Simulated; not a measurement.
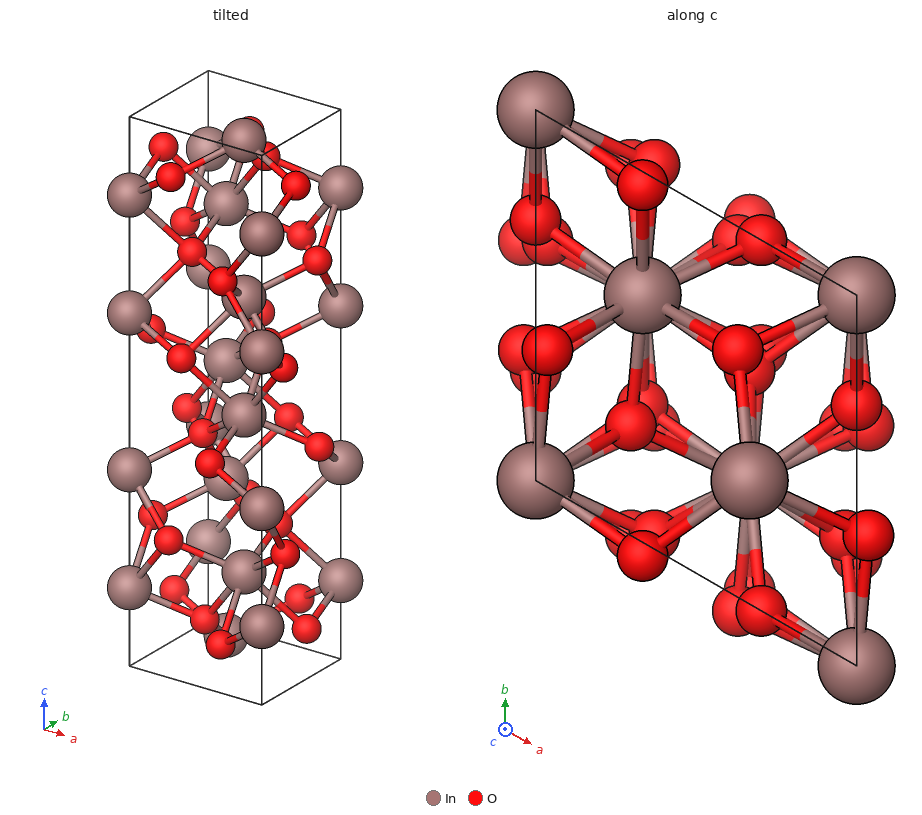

An orthographic ball-and-stick view of the structure, slightly off an axis and along the c axis. The parallelepiped is the conventional unit cell. Cell: a = 5.58 Å, b = 5.58 Å, c = 14.75 Å, α = 90.00°, β = 90.00°, γ = 120.00°.

The structure was taken from a structure as deposited in the Crystallography Open Database. Earlier steps of the study may have refined or changed the cell and positions. It was the input of a calculation with the program.

> In words:

Its composition is In₂O₃. It belongs to space group R-3c (No. 167) and has a rhombohedral (trigonal R) lattice. Type of structure: corundum. The cell comprises 6 formula units: 12 In, 18 O. Each In atom has six O in a distorted octahedral arrangement at about 2.2 to 2.3 Å around it. Around each O lie four In at about 2.2 to 2.3 Å. The bonds build a three-dimensional framework.

Setup: DFT PBE, scalar-relativistic, plane waves, PAW; 420 eV cutoff, k-points about 0.23 Å⁻¹ apart, Gaussian smearing of 0.02 eV, no spin polarisation.

> What is the electronic character?

A semiconductor at this level, with a gap of 0.96 eV, indirect.

> What net charge does each kind of atom have (Bader)?

In +1.83 e; O -1.22 e.

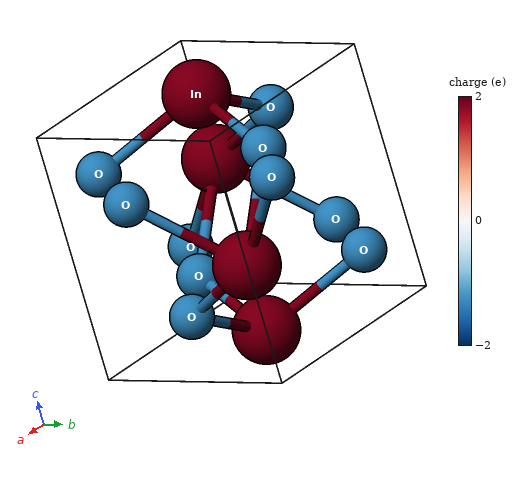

The atoms coloured by those charges. The run's cell of 10 atoms is drawn in a reduced setting, so axes and origin can differ from the first picture.

> Is this an equilibrium geometry for the method given?

Yes. The largest force is 0.01 eV/Å. The pressure is 0.0 GPa, close to zero.

Run time: the PBE single point behind this (10 atoms in its input) needed 95 s (wall time) on one thread of Intel Xeon 6975P-C (Granite Rapids), with a peak memory of 0.75 GiB. The command was `dft run input.yaml --threads 1 --pin off --max-ram 2560MiB --backend cpu --events-out ev --progress --plain --runs-dir out`. The host was shared, so the time is rough. The program was a development build.
